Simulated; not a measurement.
A series of calculations on ScAl

**1. Relaxation**

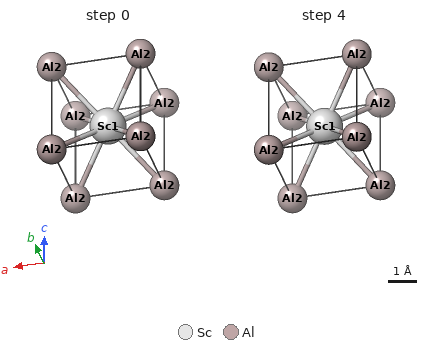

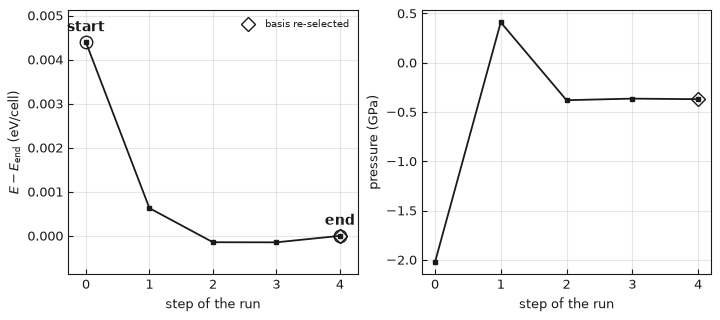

First and last geometry of a relaxation of a crystal of ScAl (set up in P4/mmm), with the history of the run. A ball-and-stick model of the cell of the calculation, seen from a free direction.

Case: uniaxial strain along c of +6.0 %; a, b and atoms relaxed.

Method: DFT PBEsol, scalar-relativistic, plane waves, PAW. (plane-wave cutoff 420 eV; k-point mesh 16 × 16 × 16; occupations gaussian; smearing width 0.1 eV; no spin polarisation; cell relaxed at fixed c, angles; force threshold 0.008 eV/Å; at most 40 steps)

Question: Did the run converge, and what did it change?

Answer: It converged. No atom moves by more than 0.005 Å relative to the cell. The volume changes by −2.1 %, with a = b 3.294 → 3.259 Å (−1.1 %), c unchanged at 3.545 Å. Among the contacts that change: Sc1–Sc1 3.294 → 3.259 Å, Sc1–Al2 2.927 → 2.908 Å. The space group stays P4/mmm (No. 123). Over 3 accepted moves (4 points after the start) the energy falls by 4.4 meV per cell of the calculation. All forces vanish by symmetry, so only the cell relaxes. Pressure: −2.02 GPa at the start and −0.37 GPa at the end. At 1 point the geometry stayed and the basis and grid were re-selected for the new cell (energy shift of 0.1 meV per cell of the calculation at most each time). The run took 45 s on 1 thread of Arm Neoverse V2, with other jobs on the host, peak memory 0.47 GiB.

**2. Relaxation**

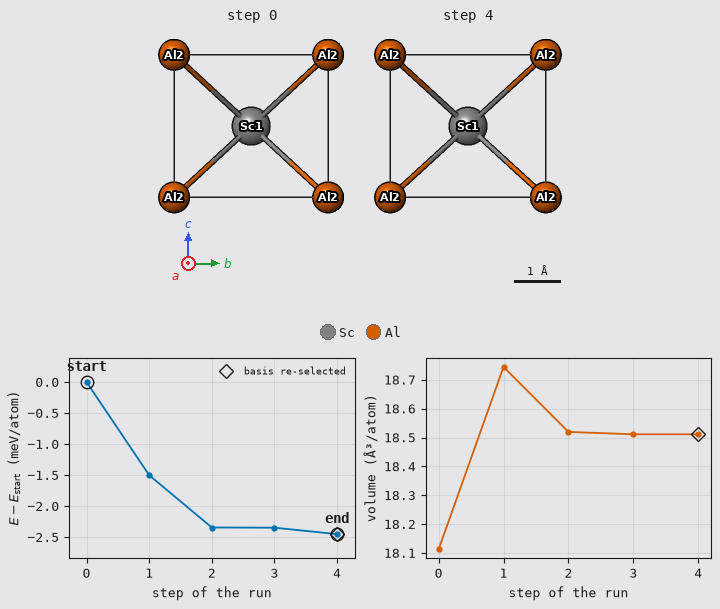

First and last geometry of a relaxation of a crystal of ScAl (set up in P4/mmm), with the history of the run. The picture is a ball-and-stick view of the cell of the calculation, seen along the a axis.

Case: uniaxial strain along c of -6.0 %; a, b and atoms relaxed.

Computed with DFT PBEsol, scalar-relativistic, plane waves, PAW. Set-up: plane-wave cutoff 420 eV; k-point mesh 16 × 16 × 16; occupations gaussian; smearing width 0.1 eV; no spin polarisation; cell relaxed at fixed c, angles; force threshold 0.008 eV/Å; at most 40 steps.

Q: What do the curves and the structures tell?

A: It converged. No atom moves by more than 0.005 Å relative to the cell. The drawn cell changes as follows: a = b 3.395 → 3.432 Å (+1.1 %), c unchanged at 3.144 Å; the volume changes by +2.2 %. Near-neighbour distances that change, for instance: Sc1–Sc1 3.395 → 3.432 Å, Sc1–Al2 2.869 → 2.891 Å. The space group stays P4/mmm (No. 123). After 3 accepted moves (4 points after the start) the energy has fallen by 2.5 meV per atom. All forces vanish by symmetry, so only the cell relaxes. The pressure goes from 2.98 to 1.10 GPa. The SCF was repeated once at an unchanged geometry on a basis and grid sized afresh for the cell, which shifted the energy by 0.1 meV per atom at most. The run took 45 s on 1 thread of Arm Neoverse V2, on a shared host, peak memory 0.46 GiB.

**3. Series**

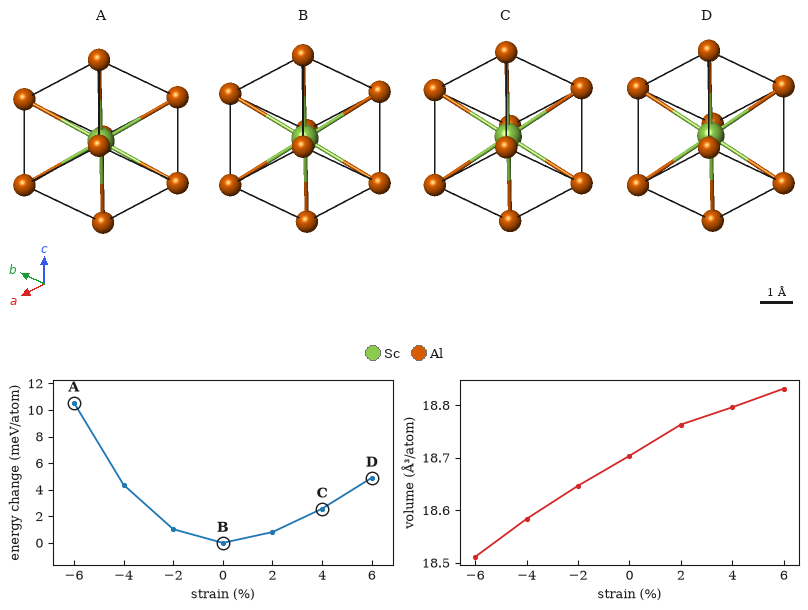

Members of a series of calculations on a crystal of ScAl (set up in Pm-3m), marked on the first curve. The picture is a ball-and-stick view of the cell of the calculation, seen from a free direction.

Theory: DFT PBEsol, scalar-relativistic, plane waves, PAW. Set-up: plane-wave cutoff 420 eV; k-point mesh 16 × 16 × 16; occupations gaussian; smearing width 0.1 eV; no spin polarisation.

> Describe the series.

Uniaxial strain along c; a, b and atoms relaxed. A (strain −6.0 %): energy change 10.6 meV/atom, volume 18.51 Å³ per atom. B (strain 0.0 %): energy change 0.0 meV/atom, volume 18.70 Å³ per atom. C (strain 4.0 %): energy change 2.6 meV/atom, volume 18.80 Å³ per atom. D (strain 6.0 %): energy change 4.9 meV/atom, volume 18.83 Å³ per atom. The rest compares A with D. The drawn cell changes as follows: a = b 3.432 → 3.259 Å (−5.0 %), c 3.144 → 3.545 Å (+12.8 %); the volume changes by +1.7 %. Among the bonded contacts that change: Sc–Sc 3.144 → 3.545 Å, Sc–Sc 3.432 → 3.259 Å, Al–Sc 2.891 → 2.908 Å.
